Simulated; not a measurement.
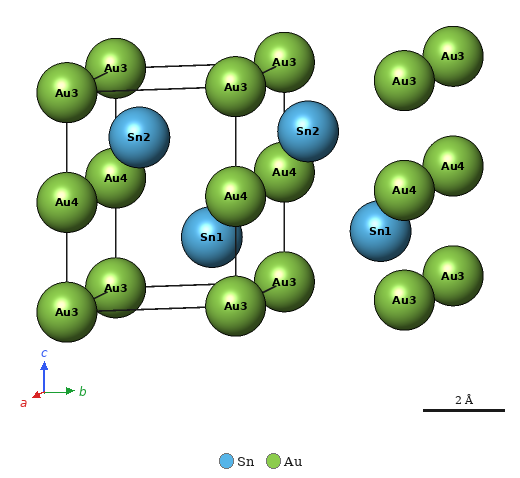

**Figure 1.** The structure of run 1 (spheres-only view of the cell of the calculation, repeated 1 × 2 × 1, seen slightly off an axis; atoms are numbered from 1 in the order of the input). An atom can appear more than once, as a periodic image.

# Two runs on SnAu

System: SnAu (P6₃/mmc, 4 atoms in the cell).
Method of run 1: DFT LDA, scalar-relativistic, plane waves, PAW, no spin polarisation.

The structure derives from an entry of the Crystallography Open Database. Text and figures count atoms from 1; the logs count them from 0 in places.

The input, run 1:
```yaml
crystal:
  lattice:
    - [4.3139984447, 0.0, 0.0]
    - [-2.1569992223, 3.736032245, 0.0]
    - [0.0, 0.0, 5.512]
  atoms:
    - { symbol: Sn, position: [0.3333333333, 0.6666666667, 0.25] }
    - { symbol: Sn, position: [0.6666666667, 0.3333333333, 0.75] }
    - { symbol: Au, position: [0.0, 0.0, 0.0] }
    - { symbol: Au, position: [0.0, 0.0, 0.5] }
basis:
  ecutwfc: 420
kpoints:
  mp_grid: { grid: [12, 12, 8] }
hamiltonian:
  xc: lda
scf:
  occupations: { method: gaussian, width: 0.1 }
output:
  forces: true
  stress: true
  eigenvalues: true
relax:
  adjacent_minimum: "off"
  f_tol: 0.01
  max_steps: 60
  cell: { stress_tol: 0.05 }
```

Command:
```bash
dft run input.yaml --threads 1 --pin off --max-ram 2560MiB --backend cpu --events-out ev --progress --plain --runs-dir out
```

Hardware: 1 thread of Intel Xeon @ 2.50GHz (Skylake/Cascade Lake), 32 GiB of memory available, shared host.

Output, shortened to warnings, some set-up lines, iterations and results (run 1):
```
Basis set: ecut = 420 eV, 1753 PW (Γ)
Symmetry: 24 space group operations
k-points: 95 of 1152
Initial density: superposition of atomic densities (neutral atoms: chi_scale 0, normalization atom), corrected by the library's trained network
[...]
SCF iter   1: F=—  HF=-37489.799369 eV  |F-HF|=—  |Δ(HF+E_count)|=         —  Δρ=7.20e-3  dr2=2.08e-2  ethr=1.77e-3  ⟨swp⟩=6.9  Hψ=15528  notcnv=0  defer=15
SCF iter   2: F=—  HF=-37489.796655 eV  |F-HF|=—  |Δ(HF+E_count)|=   2.71e-3  Δρ=3.24e-3  dr2=7.56e-3  ethr=3.16e-5  ⟨swp⟩=2.0  Hψ=7401  notcnv=0  defer=179
SCF iter   3: F=—  HF=-37489.792100 eV  |F-HF|=—  |Δ(HF+E_count)|=   4.56e-3  Δρ=6.66e-4  dr2=2.35e-4  ethr=1.15e-5  ⟨swp⟩=2.0  Hψ=5975  notcnv=0  defer=179
SCF iter   4: F=—  HF=-37489.792025 eV  |F-HF|=—  |Δ(HF+E_count)|=   7.54e-5  Δρ=1.54e-4  dr2=1.72e-5  ethr=3.56e-7  ⟨swp⟩=2.0  Hψ=6534  notcnv=0  defer=179
SCF iter   5: F=—  HF=-37489.792016 eV  |F-HF|=—  |Δ(HF+E_count)|=   8.37e-6  Δρ=2.59e-5  dr2=3.39e-7  ethr=2.61e-8  ⟨swp⟩=3.0  Hψ=7222  notcnv=0  defer=179
[... 21 lines ...]
SCF iter   3: F=—  HF=-37489.795080 eV  |F-HF|=—  |Δ(HF+E_count)|=   3.67e-9  Δρ=1.39e-6  dr2=1.59e-9  ethr=1.21e-11  ⟨swp⟩=2.0  Hψ=6930  notcnv=0
SCF iter   4: F=—  HF=-37489.795080 eV  |F-HF|=—  |Δ(HF+E_count)|=  5.09e-10  Δρ=2.91e-7  dr2=5.69e-11  ethr=2.41e-12  ⟨swp⟩=3.0  Hψ=7747  notcnv=0
SCF iter   5: F=-37489.795080 eV  HF=-37489.795080 eV  |F-HF|=7.28e-12  |Δ(HF+E_count)|=  2.91e-11  Δρ=6.11e-8  dr2=3.47e-12  ethr=1.00e-12  ⟨swp⟩=5.7  Hψ=14511  notcnv=0
SCF 4 converged in 5 iterations: F = -37489.795080 eV  dr2 = 3.47e-12
relax step   4: F+E_penalty+E_count = -37489.79508011 eV  Δ(F+E_penalty+E_count) = +2.606e-4 eV  max|allowed force component| = 1.388e-17 eV/Å  Δτ_max = 0.0000 Å  P = -0.023 …
basis re-selected at this cell: Δ(F+E_penalty+E_count) = +2.606e-4 eV, ΔP = +0.001 GPa vs the last step (what re-selecting the basis moved, of the pressure what is left beyond the Pulay correction that the steps carried, after the strain that the cell walked since its last selection, with what the …
SCF converged after 5 iterations
Free energy (F): -37489.795080 eV
Harris-Foulkes:  -37489.795080 eV  (|F-HF|=7.28e-12)
Internal energy: -37489.787714 eV  (E = F + TS)
E sigma→0 (E₀):  -37489.791397 eV
Entropy (-TS):   -0.007367 eV (-1.842 meV/atom)
Fermi energy:    14.554714 eV
--- Per-component energies (eV) ---
  E_band       = -741.309356
  E_kinetic    = 1588.789951
  E_local      = -6223.237762  (includes V_loc(G=0)·N_el)
  E_nonlocal   = 103.353006
  E_hartree    = 2992.667246
  E_xc         = -1213.801517
  E_vxc        = -750.437977  (∫ρ·V_xc dr)
  E_paw        = -26836.641321  (= ΣΔE_a)
  E_vpaw       = -1445.113388  (= ΣTr[D̂ρ^β])
  E_aug_tail   = 0.002481  (compensation charges beyond the density's cutoff)
  E_ewald      = -7902.815030
  E_core_change = 1.895232  (= ΣΔE_core)
  E_smearing   = -0.007367  (= −TS)
  E_closure    = 0.000000  (closes the sum)
  Σ components = -37489.795080   (vs F -37489.795080, Δ=0.00e0)
--- Forces (eV/Å), atoms counted from 1 ---
  atom   1  Sn     0.00000000     0.00000000     0.00000000
  atom   2  Sn    -0.00000000    -0.00000000     0.00000000
  atom   3  Au     0.00000000    -0.00000000     0.00000000
  atom   4  Au     0.00000000    -0.00000000     0.00000000
  max |Σ_I F_I| component: 2.05e-29 eV/Å
--- Stress (GPa, compression-positive) ---
       -0.040213       0.000000       0.000000
        0.000000      -0.040213       0.000000
        0.000000       0.000000       0.010798
  P = ⅓ Tr σ = -0.0232 GPa (-0.232 kbar)
--- Relaxed structure (3 steps of the walk, 2 accepted, 1 SCFs on fresh bases) ---
  F+E_penalty+E_count = -37489.79508011 eV   max|allowed force component| = 1.388e-17 eV/Å   (the final SCF, on the basis selected at the relaxed cell)
  cell:  # Å, volume = 87.9259 Å³
    - [4.294113034514236, -2.8734386342988062e-11, 0.0]
    - [-2.1470565172322327, 3.718810974625579, 0.0]
    - [0.0, 0.0, 5.50603578497092]
  atoms:
    - { symbol: Sn, position: [0.33333333333333326, 0.6666666666666666, 0.25] }
[...]
```

For run 2 the input was changed thus:
```diff
-  xc: lda
+  xc: pbe
```

How does run 2 compare with run 1?

The total energies belong to different methods, so their difference says nothing on which is more stable or more accurate. The volume per atom goes from 21.98 to 23.92 Å³. The functional changes from LDA to PBE. The SCF takes 28 iterations over all geometry steps against 23.

Output, shortened to warnings, some set-up lines, iterations and results (run 2):
```
Basis set: ecut = 420 eV, 1753 PW (Γ), exchange–correlation on 60×60×80 points (8 copies of the dense FFT grid, shifted against one another)
Symmetry: 24 space group operations
k-points: 95 of 1152
Initial density: superposition of atomic densities (neutral atoms: chi_scale 0, normalization atom), corrected by the library's trained network
[...]
SCF iter   1: F=—  HF=-38347.694266 eV  |F-HF|=—  |Δ(HF+E_count)|=         —  Δρ=1.56e-3  dr2=1.30e-3  ethr=1.77e-3  ⟨swp⟩=6.9  Hψ=15528  notcnv=0  defer=14
SCF iter   2: F=—  HF=-38347.695605 eV  |F-HF|=—  |Δ(HF+E_count)|=   1.34e-3  Δρ=9.15e-4  dr2=6.83e-4  ethr=1.96e-6  ⟨swp⟩=2.9  Hψ=7943  notcnv=0  defer=23
SCF iter   3: F=—  HF=-38347.695418 eV  |F-HF|=—  |Δ(HF+E_count)|=   1.87e-4  Δρ=2.16e-4  dr2=4.41e-5  ethr=1.03e-6  ⟨swp⟩=2.0  Hψ=6531  notcnv=0  defer=23
SCF iter   4: F=—  HF=-38347.695431 eV  |F-HF|=—  |Δ(HF+E_count)|=   1.25e-5  Δρ=3.70e-5  dr2=1.13e-6  ethr=6.69e-8  ⟨swp⟩=2.0  Hψ=4903  notcnv=0  defer=23
SCF iter   5: F=-38347.695431 eV  HF=-38347.695431 eV  |F-HF|=5.30e-9  |Δ(HF+E_count)|=   5.25e-7  Δρ=6.77e-6  dr2=3.16e-8  ethr=1.72e-9  ⟨swp⟩=2.1  Hψ=5237  notcnv=0  …
[... 28 lines ...]
SCF iter   4: F=—  HF=-38347.827050 eV  |F-HF|=—  |Δ(HF+E_count)|=   3.08e-7  Δρ=3.74e-6  dr2=1.12e-8  ethr=4.37e-10  ⟨swp⟩=2.9  Hψ=7497  notcnv=0
SCF iter   5: F=—  HF=-38347.827050 eV  |F-HF|=—  |Δ(HF+E_count)|=   1.96e-8  Δρ=9.52e-7  dr2=9.09e-10  ethr=1.70e-11  ⟨swp⟩=2.0  Hψ=6190  notcnv=0
SCF iter   6: F=-38347.827050 eV  HF=-38347.827050 eV  |F-HF|=0.00e0  |Δ(HF+E_count)|=  8.59e-10  Δρ=9.74e-8  dr2=1.12e-11  ethr=1.00e-12  ⟨swp⟩=3.9  Hψ=15877  notcnv=0
SCF 5 converged in 6 iterations: F = -38347.827050 eV  dr2 = 1.12e-11
relax step   5: F+E_penalty+E_count = -38347.82705015 eV  Δ(F+E_penalty+E_count) = -2.246e-3 eV  max|allowed force component| = 4.510e-17 eV/Å  Δτ_max = 0.0000 Å  P = -0.034 …
basis re-selected at this cell: Δ(F+E_penalty+E_count) = -2.246e-3 eV, ΔP = -0.011 GPa vs the last step (what re-selecting the basis moved, of the pressure what is left beyond the Pulay correction that the steps carried, after the strain that the cell walked since its last selection, with what the …
SCF converged after 6 iterations
Free energy (F): -38347.827050 eV
Harris-Foulkes:  -38347.827050 eV  (|F-HF|=0.00e0)
Internal energy: -38347.821487 eV  (E = F + TS)
E sigma→0 (E₀):  -38347.824269 eV
Entropy (-TS):   -0.005563 eV (-1.391 meV/atom)
Fermi energy:    13.293212 eV
--- Per-component energies (eV) ---
  E_band       = -808.406224
  E_kinetic    = 1580.843830
  E_local      = -6542.790722  (includes V_loc(G=0)·N_el)
  E_nonlocal   = 80.358245
  E_hartree    = 3124.355722
  E_xc         = -1221.280165
  E_vxc        = -742.723558  (∫ρ·V_xc dr)
  E_paw        = -27685.103258  (= ΣΔE_a)
  E_vpaw       = -1432.808454  (= ΣTr[D̂ρ^β])
  E_aug_tail   = 0.002875  (compensation charges beyond the density's cutoff)
  E_ewald      = -7684.208016
  E_smearing   = -0.005563  (= −TS)
  E_closure    = 0.000000  (closes the sum)
  Σ components = -38347.827050   (vs F -38347.827050, Δ=0.00e0)
--- Forces (eV/Å), atoms counted from 1 ---
  atom   1  Sn    -0.00000000     0.00000000    -0.00000000
  atom   2  Sn     0.00000000    -0.00000000     0.00000000
  atom   3  Au    -0.00000000    -0.00000000     0.00000000
  atom   4  Au     0.00000000    -0.00000000     0.00000000
  max |Σ_I F_I| component: 2.31e-17 eV/Å
--- Stress (GPa, compression-positive) ---
       -0.034557       0.000000      -0.000000
        0.000000      -0.034557       0.000000
       -0.000000       0.000000      -0.031430
  P = ⅓ Tr σ = -0.0335 GPa (-0.335 kbar)
--- Relaxed structure (4 steps of the walk, 4 accepted, 1 SCFs on fresh bases) ---
  F+E_penalty+E_count = -38347.82705015 eV   max|allowed force component| = 4.510e-17 eV/Å   (the final SCF, on the basis selected at the relaxed cell)
  cell:  # Å, volume = 95.6765 Å³
    - [4.414209938687509, -2.9538029156992937e-11, 0.0]
    - [-2.207104969318173, 3.8228179445559003, 0.0]
    - [0.0, 0.0, 5.669809432906138]
  atoms:
    - { symbol: Sn, position: [0.33333333333333326, 0.6666666666666667, 0.25000000000000006] }
[...]
```

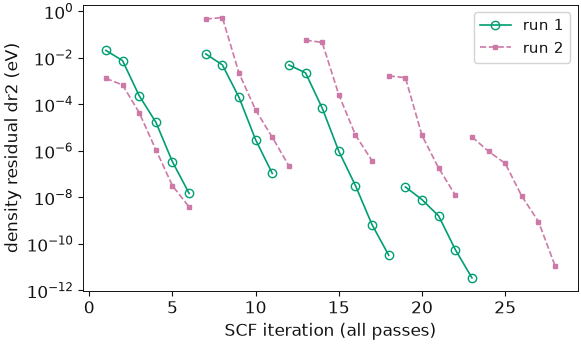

**Figure 2.** Convergence of the two runs: density residual dr2 against the SCF iteration. A break in a curve parts two SCF passes. Run 1 takes 23 iterations in all, and run 2 takes 28.

The two runs side by side:

| quantity | run 1 | run 2 |
| --- | --- | --- |
| outcome | converged | converged |
| free energy per atom (eV) | −9372.4488 | −9586.9568 |
| energy per atom, smearing taken to zero (eV) | −9372.4478 | −9586.9561 |
| gap on the mesh (eV) | 0.00 | 0.00 |
| pressure (GPa) | −0.02 | −0.03 |
| volume per atom (Å³) | 21.98 | 23.92 |
| largest force (eV/Å) | 0.000 | 0.000 |
| SCF iterations | 23 | 28 |
| irreducible k-points | 95 | 95 |
| wall time (shared host) | 57 s | 78 s |

For both runs: Spin–orbit coupling is left out, which matters for Au.
